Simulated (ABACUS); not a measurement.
## A series of single points on HgS

System: HgS (Fm-3m, 2 atoms in the cell).
Method: Kohn-Sham DFT of a periodic cell, PBE, PseudoDojo NC SR 0.4.1 PBE standard, no spin polarisation (ABACUS 3.10.1).

The 7 runs differ only in the geometry, by an even scaling of the cell at fixed fractional positions. The structure derives from a Materials Project entry.

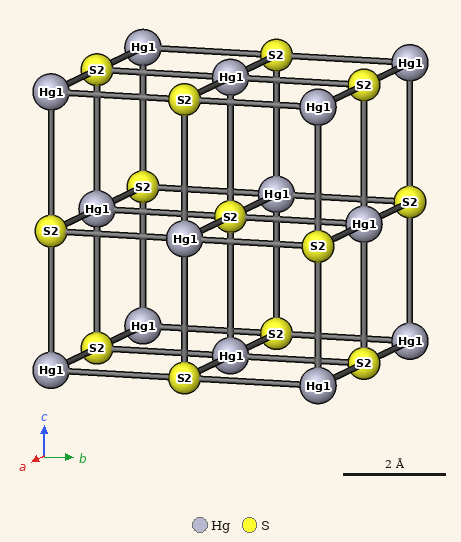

Figure 1. The structure of run 4 (ball-and-stick view of the cell 4 times as large as that of the calculation, set on its symmetry axes, seen slightly off an axis; atoms are numbered from 1 in the order of the input).

**Input of run 4**
```
INPUT_PARAMETERS
suffix              HgS
calculation         scf
basis_type          pw
pseudo_dir          ./
symmetry            1
dft_functional      pbe
ecutwfc             66
pseudo_rcut         10
nspin               1
nbands              17
ks_solver           dav
smearing_method     fd
smearing_sigma      0.00367493
scf_thr             1e-08
scf_nmax            100
mixing_type         broyden
mixing_beta         0.7
cal_force           1
cal_stress          1
kpar                4
```

**File STRU of run 4**
```
ATOMIC_SPECIES
Hg 200.5920 Hg.upf
S 32.0600 S.upf

LATTICE_CONSTANT
1.8897261246

LATTICE_VECTORS
0.0000000000 2.7907650000 2.7907650000
2.7907650000 0.0000000000 2.7907650000
2.7907650000 2.7907650000 0.0000000000

ATOMIC_POSITIONS
Direct

Hg
0.0
1
0.0000000000 0.0000000000 0.0000000000 1 1 1

S
0.0
1
0.5000000000 0.5000000000 0.5000000000 1 1 1
```

**File KPT of run 4**
```
K_POINTS
0
Gamma
8 8 8 0 0 0
```

Command:
```bash
OMP_NUM_THREADS=1 mpirun -np 4 abacus > log
```

Lattice vectors (Å) and fractional positions of run 4:
```
   0.000000    2.790765    2.790765
   2.790765    0.000000    2.790765
   2.790765    2.790765    0.000000
Hg  0.000000  0.000000  0.000000
S   0.500000  0.500000  0.500000
```

Run 6 differs from it as follows:
```diff
-0.0000000000 2.7907650000 2.7907650000
-2.7907650000 0.0000000000 2.7907650000
-2.7907650000 2.7907650000 0.0000000000
+0.0000000000 2.8274898036 2.8274898036
+2.8274898036 0.0000000000 2.8274898036
+2.8274898036 2.8274898036 0.0000000000
```

**Results, with one run withheld**

| run | volume per atom (Å³) | free energy per atom, from the lowest run given (meV) | pressure (GPa) |
| --- | --- | --- | --- |
| 1 | 20.431 | 11.84 | 3.86 |
| 2 | 20.866 | 3.71 | 2.13 |
| 3 | 21.301 | 0.00 | 0.60 |
| 4 | 21.736 | 0.20 | −0.74 |
| 5 | 22.170 | 3.83 | −1.93 |
| 6 | 22.605 | ? | ? |
| 7 | 23.040 | 19.86 | −3.90 |

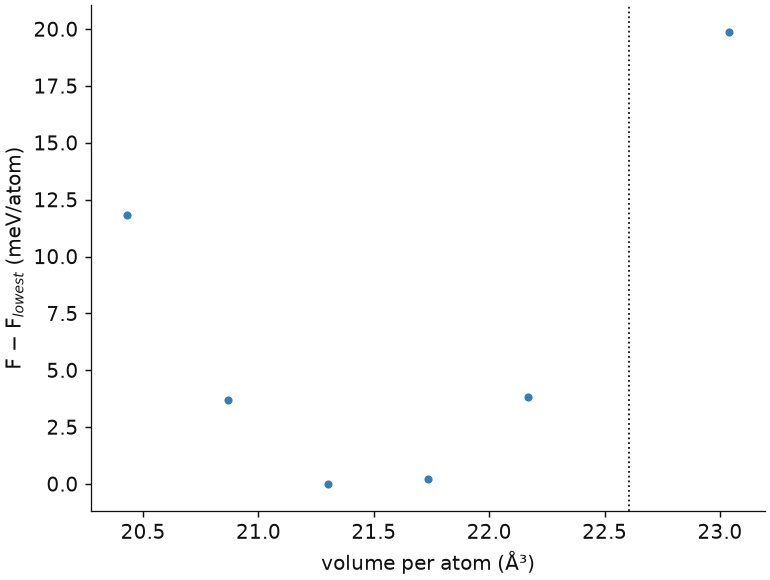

Figure 2. Free energy per atom of the runs given; the dotted line marks run 6.

Fit the runs given and predict run 6.

A cubic polynomial in V^(−2/3) (the Birch–Murnaghan form), fitted to the 6 runs given, misses them by under 0.01 meV per atom. With x = V^(−2/3) − 0.12908 Å⁻², it reads F = −0.31606 − 339.85 x + 6.0325e+05 x² + 2.7695e+06 x³ (meV per atom). At run 6 it gives 10.50 meV per atom, and the run itself gives 10.51. The slope of the fit gives a pressure −dF/dV of −2.97 GPa there, and the run prints −2.98 GPa. The fit has its minimum at 21.493 Å³ per atom, where V d²F/dV² gives 67.2 GPa: the bulk modulus at this level, since symmetry fixes the shape and the positions.

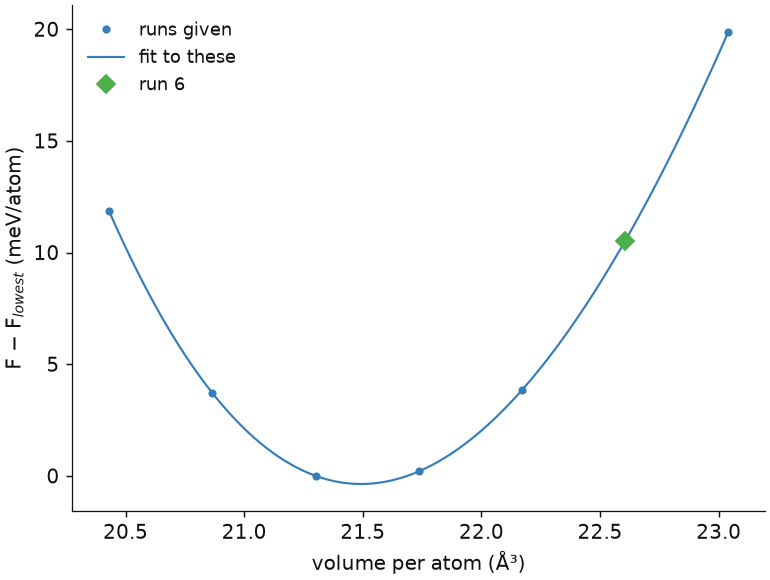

Figure 3. The fit and the withheld run.

**Some lines of the output (run 6)**
```
[...]
                          Volume (Bohr^3) = 305.091
                             Volume (A^3) = 45.2098
 E_Fermi        0.6795873751         9.2462605899
 E_Fermi        0.7271908724         9.8939393977
 E_Fermi        0.7048565580         9.5900654611
 E_Fermi        0.7020421964         9.5517741075
 E_Fermi        0.7025675555         9.5589219845
 E_Fermi        0.7028266067         9.5624465569
 E_KS(sigma->0) -355.3079420068      -4834.2125559455
 E_Fermi        0.7027708992         9.5616886184
 final etot is -4834.2171921 eV
 EFERMI = 9.5616886184 eV
 TOTAL-PRESSURE: -29.773186 KBAR
 !FINAL_ETOT_IS -4834.2171920821383537 eV
```

Notes: Spin–orbit coupling is left out, which matters for Hg.

Time and hardware: 7 timed runs behind this (PBE equation of state; inputs of 2 atoms) needed 5.2 to 6.1 s of wall time each (median 6 s), on 4 MPI ranks of AMD EPYC 9R14 (Zen 4). The hosts were shared, so the times are rough.
